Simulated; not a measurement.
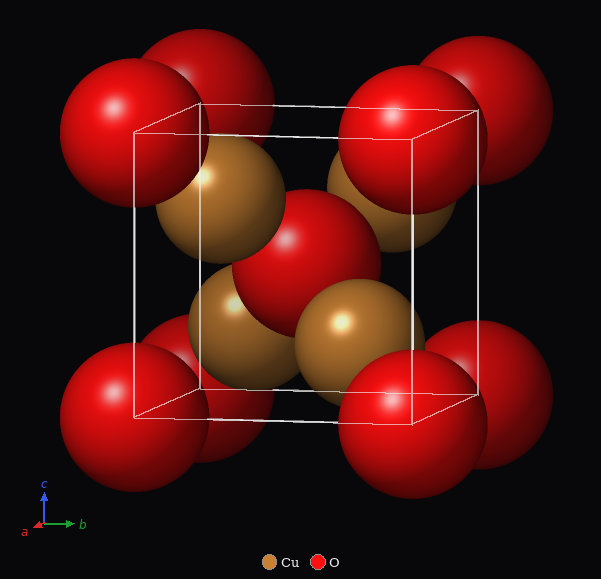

The structure above is drawn in space-filling style and viewed slightly off an axis. The conventional unit cell is outlined; an atom on or near a face, edge or corner is repeated at each equivalent position.

Cu2O, cuprite (Cu₂O) type, space group Pn-3m (No. 224), a = 4.246 Å, b = 4.246 Å, c = 4.246 Å, α = 90.00°, β = 90.00°, γ = 90.00°. It derives from a structure as deposited in the Crystallography Open Database. Earlier steps of the study may have refined or changed the cell and positions. An electronic-structure calculation with the program was run on it.

This one geometry was computed with an electronic-structure code (DFT, plane waves, PAW) at three levels of theory: r2SCAN, HSE06 and PBE. It was relaxed beforehand with r2SCAN.

> Which level gives the highest pressure at this volume, and what does that say about its equilibrium volume?

Highest: PBE (4.5 GPa), which points to the largest equilibrium volume. Lowest, with the smallest volume: r2SCAN (0.0 GPa). Levels within 0.5 GPa of each other can't be told apart.

> How does the band gap change with the level of theory?

PBE: a gap of 0.56 eV, direct; r2SCAN: a gap of 0.79 eV, direct; HSE06: a gap of 2.03 eV, direct.

> Collect the results in a table.

| level | cutoff (eV) | k-mesh of the run's cell | gap (eV) | pressure (GPa) |
| --- | --- | --- | --- | --- |
| r2SCAN | 500 | 6×6×6 | 0.79 | 0.0 |
| HSE06 | 420 | 4×4×4 | 2.03 | 3.1 |
| PBE | 420 | 6×6×6 | 0.56 | 4.5 |

Gaps are taken on the k-mesh or band path of each run.

Wall-clock times with 6 atoms in the input: PBE single point, 1.9 s; r2SCAN single point, 3.6 s; HSE06 single point, 39 s. They ran on 4 threads of Arm Neoverse V1. Launch command: `dft run input.yaml --threads 4 --pin off --max-ram 5529MiB --backend cpu --events-out ev --progress --plain --runs-dir out`. The times give a sense of scale, and aren't a controlled comparison. The hosts were shared, so the times are rough. The program was a development build.
